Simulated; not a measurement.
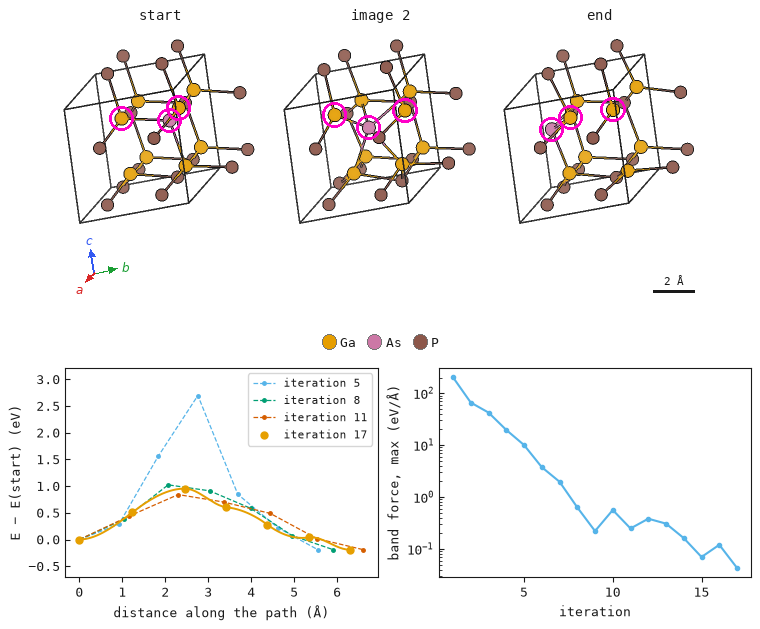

A nudged-elastic-band calculation for a defect cell of composition Ga₈AsP₆ (15 atoms in the cell). Images are numbered from 0 (start) to 6 (end). The plot follows the band through its iterations. Style: ball-and-stick. Shown: the reduced simulation cell (origin moved), slightly off an axis. The atoms that move most are ringed. Lengths and directions refer to the drawn axes. Bonds to atoms that aren't drawn are left out.

These are results of an electronic-structure code, DFT PBE, scalar-relativistic, plane waves, PAW, not measurements. Set-up: plane-wave cutoff 420 eV; k-point mesh 2 × 2 × 2; Gaussian smearing 0.02 eV; 5 movable images; climbing image.

Judge this run.

Answer. The run is converged, with reservations. The band converged in 17 iterations. The largest component of the band force went from 200 to 0.043 eV/Å. The climbing image converged on the top of the path. Its curvatures weren't checked. The first iteration put the highest image at 47.68 eV. Forward barrier 0.95 eV, backward barrier 1.14 eV, with image 2 at the top; the reaction energy is −0.19 eV.

Limits of the set-up: the k-point mesh is coarse for a cell with partly filled bands; the periodic images lie only 7.8 Å apart, so the values are limited by the cell's size.

Cost: 9.1 min on 4 threads of Arm Neoverse V1, on a shared host, peak memory 2 GiB.
